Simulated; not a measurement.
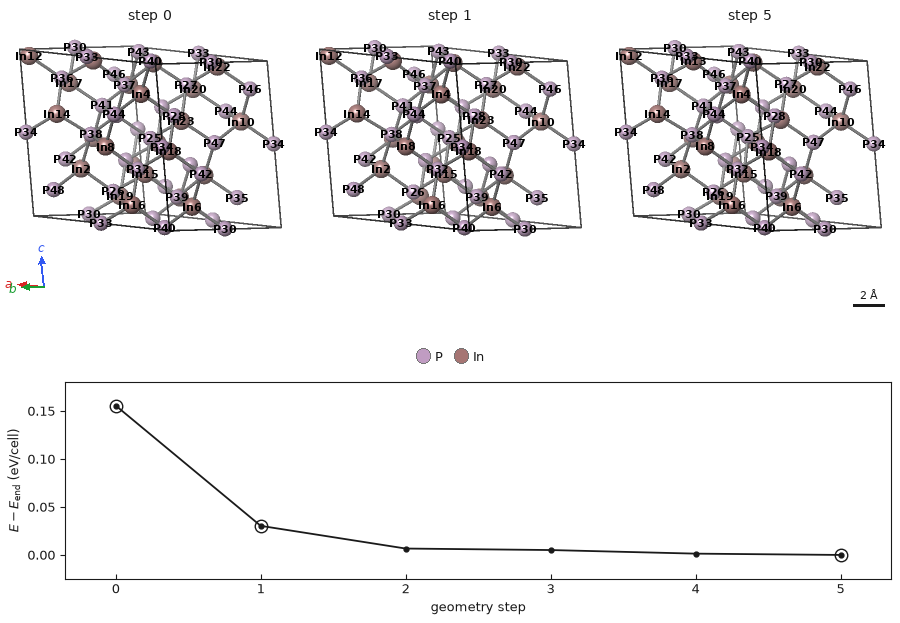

Frames of a relaxation of a defect cell of composition In23P25 (cell charge +1), marked on the history of the run. The picture is a ball-and-stick view of the cell of the calculation (origin shifted), seen from a free direction.

Case: P on a In site (b), charge +1, atoms relaxed at the host's cell.

Level of theory: DFT PBE, scalar-relativistic, plane waves, PAW. (plane-wave cutoff 420 eV; k-point mesh 2 × 2 × 2; occupations gaussian; smearing width 0.01 eV; mesh shifted by (0.5, 0.5, 0.5); collinear spin; atoms relaxed in a fixed cell; force threshold 0.025 eV/Å; at most 45 steps)

Describe the path.

The energy falls by 0.156 eV per cell of the calculation in 5 geometry steps. Largest force component: 0.53 eV/Å at the start, 0.013 eV/Å at the end. A P atom moves most: 0.20 Å along [1 1 1]. Largest moves by element: P 0.20 Å, In 0.08 Å. The lattice vectors keep their values. Near-neighbour distances that change, for instance: P–P 2.677 → 2.442 Å, In–P 2.553 → 2.626 Å, P–P 2.406 → 2.357 Å, In–P 2.607 → 2.649 Å. Among the angles between lasting bonds that change: P–In–P 111.0° → 108.1°, P–In–P 107.6° → 110.2°, In–P–In 107.1° → 109.6°. From step 0 to 1: a P atom moves most (0.08 Å), energy −0.125 eV per cell of the calculation. From step 1 to 5: a P atom moves most (0.12 Å), energy −30.3 meV per cell of the calculation.

Limits of the set-up: the cell is charged, on a uniform background, and energies carry no finite-size correction.

A run of the PBE relaxation behind this (48 atoms in its input) needed 11 min of wall time on 4 threads of Arm Neoverse V1, with a peak memory of 4.5 GiB. Command: `dft run input.yaml --threads 4 --pin off --max-ram 6144MiB --backend cpu --events-out ev --progress --plain --runs-dir out`. The machine was shared, so the time is rough. The program was a development build.
